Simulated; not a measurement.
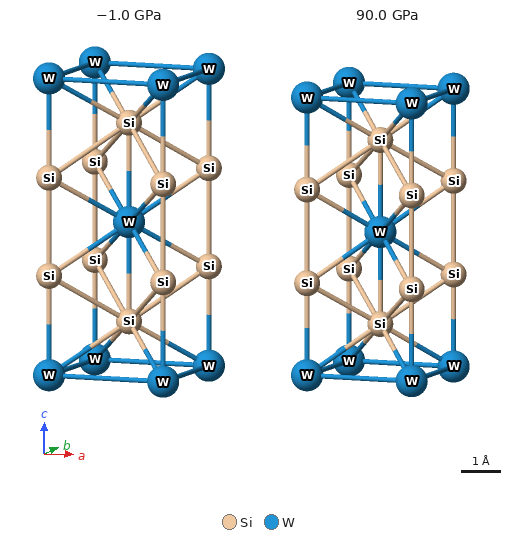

Crystalline Si$_{2}$W (set up in I4/mmm), relaxed (cell and atoms) at several target pressures. The picture shows the first and the last member. The picture is a ball-and-stick view of the conventional cell (2 times the calculation's cell), seen slightly off an axis. Lengths and directions refer to the drawn axes.

Computed with an electronic-structure code: DFT PBEsol, scalar-relativistic, plane waves, PAW. (plane-wave cutoff 420 eV; k-point mesh 18 × 18 × 18 at −1.0 to 25.0, 20 × 20 × 20 at 50.0 and 90.0 GPa; occupations gaussian; smearing width 0.1 eV; no spin polarisation; cell and atoms relaxed; force threshold 0.008 eV/Å)

| pressure (GPa) | volume (Å³/atom) | a (Å) | c (Å) |
| --- | --- | --- | --- |
| −1.0 | 13.419 | 3.208 | 7.825 |
| 0.0 | 13.360 | 3.202 | 7.816 |
| 1.0 | 13.303 | 3.198 | 7.807 |
| 4.0 | 13.140 | 3.184 | 7.779 |
| 12.0 | ? | ? | ? |
| 25.0 | 12.222 | 3.102 | 7.621 |
| 50.0 | 11.442 | 3.029 | 7.484 |
| 90.0 | 10.554 | 2.941 | 7.321 |

### Fill in the missing row.

Murnaghan's form V = V₀(1 + B′P/B₀)^(−1/B′), with V₀ = 13.360 Å³ from the row at zero pressure, fits the other rows with B₀ = 237 GPa and B′ = 3.79 (largest miss 0.005 Å³). At 12.0 GPa it gives 13.360 × (1 + 3.79 × 12.0/237)^(−1/3.79) = 12.755 Å³ per atom. The calculation gives 12.751 Å³/atom (a = 3.149 Å, c = 7.713 Å). The estimate is 0.004 Å³/atom too high. From the first member to the last: W–W 3.208 → 2.941 Å, Si–Si 2.626 → 2.396 Å, Si–W 2.611 → 2.419 Å.

The whole series:

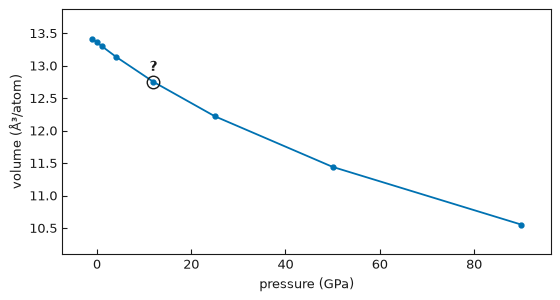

Whether another phase lies lower wasn't checked.

Timing: 8 of the runs behind this (inputs of 3 atoms) needed 62 s to 1.7 min of wall time each (median 71 s), on one thread of Arm Neoverse V2 or Intel Xeon Platinum 8259CL (Skylake/Cascade Lake). Of these: PBEsol cell relaxation, 1.7 min. Launch command: `dft run input.yaml --threads 1 --pin off --max-ram 2560MiB --backend cpu --events-out ev --progress --plain --runs-dir out`. The hosts were shared, so the times are rough. The program was a development build.
